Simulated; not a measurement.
Start from this file.

```
CELL_PARAMETERS angstrom
3.63534 0.00000 0.00000
0.00000 2.95643 0.00000
0.00000 0.00000 13.61241
ATOMIC_POSITIONS crystal
Al 0.75000 0.00000 0.24088
Al 0.75000 0.50000 0.63068
Al 0.25000 0.00000 0.75912
Al 0.25000 0.50000 0.36932
O 0.75000 0.00000 0.73015
O 0.75000 0.50000 0.34034
O 0.25000 0.00000 0.26985
O 0.25000 0.50000 0.65966
O 0.75000 0.00000 0.54605
O 0.75000 0.50000 0.15624
O 0.25000 0.00000 0.45395
O 0.25000 0.50000 0.84376
```

What would you see if this were drawn?

Answer. Formula: AlO2. It is primitive orthorhombic, space group Pmma (No. 51). In the cell are 4 Al, 8 O, which makes 4 formula units. Al bonds to six O at 1.86 to 2.00 Å. Numbers of contacts at bonding distance: O 2 to 4 (mean 3.0). The contacts within bonding distance build AlO2 layers parallel to (001).

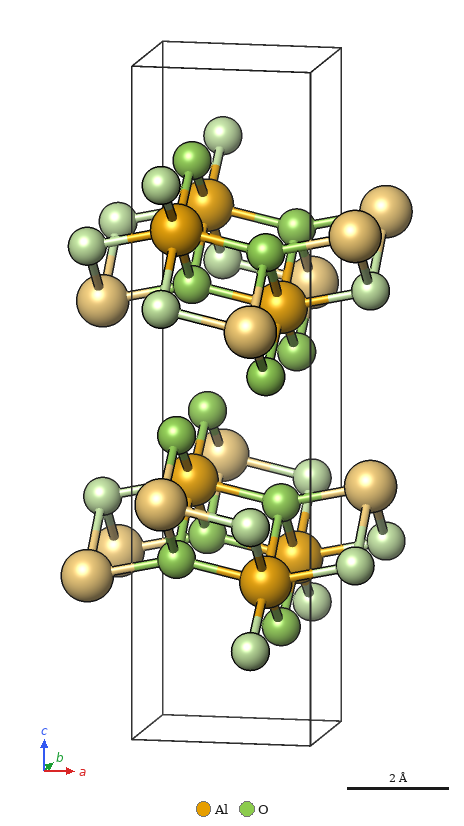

Ball-and-stick drawing of the structure, looking slightly off an axis. One conventional unit cell is outlined, and atoms on its boundary appear in each equivalent place. Outside the box, the atoms bonded to those within are drawn, in fainter colours.

Origin of the cell: a structure listed in the Materials Project. The crystal was then opened or pressed together across a cut. It was set up as input for a calculation with the program.

Run time: the PBE+D3(BJ) single point behind this (12 atoms in its input) was stopped at its time limit after 2.3 min of wall time on 2 threads of AMD EPYC 7R43 (Zen 3), with a peak memory of 1.6 GiB. Command: `dft run input.yaml --threads 2 --pin off --max-ram 5120MiB --backend cpu --events-out ev --progress --plain --runs-dir out`. The host was shared with other jobs. The program was a development build.
